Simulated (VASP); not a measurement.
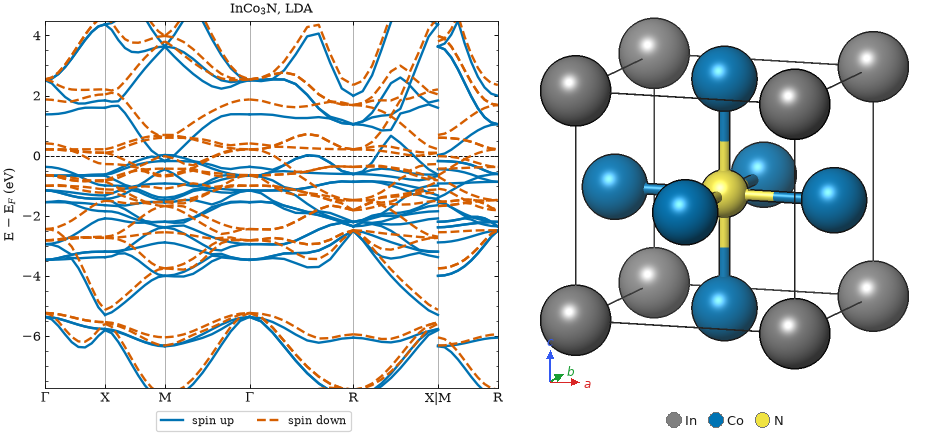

Write a caption that states what the plot shows.

Band structure of cubic antiperovskite-type InCo3N, space group Pm-3m, 5 atoms in the cell (cubic a = 3.827 Å), beside the structure. Method: LDA, VASP PAW LDA potentials, release 64 (In_d, Co, N), collinear spin, ferromagnetic start, no spin-orbit coupling, 5×5×5 k mesh, 520 eV cutoff, Fermi-Dirac smearing of 0.05 eV (VASP). Energies are counted from the Fermi level.

A metal: bands cross the Fermi level along this path. At R the nearest levels lie 0.38 eV below and 0.21 eV above the Fermi level.

The run ends ferromagnetic, with 2.21 μB a cell. The magnetic state is the one that this start led to; another may lie lower. The k mesh is thin for a metal, so its Fermi level is uncertain by some hundredths of an eV. The cell is at −13 GPa in this functional. The cell comes from a database of computed structures, and whether it is the stable form of this composition wasn't checked. Bands are joined in order of energy, so crossings between the computed points show as kinks or gaps.

The LDA band structure behind this (5 atoms in its input) took 1.7 min of wall time on one MPI rank of Intel Xeon Platinum 8259CL (Skylake/Cascade Lake). The command was `mpirun -np 1 vasp_std > vasp.out`. The host was shared, so the time is rough.
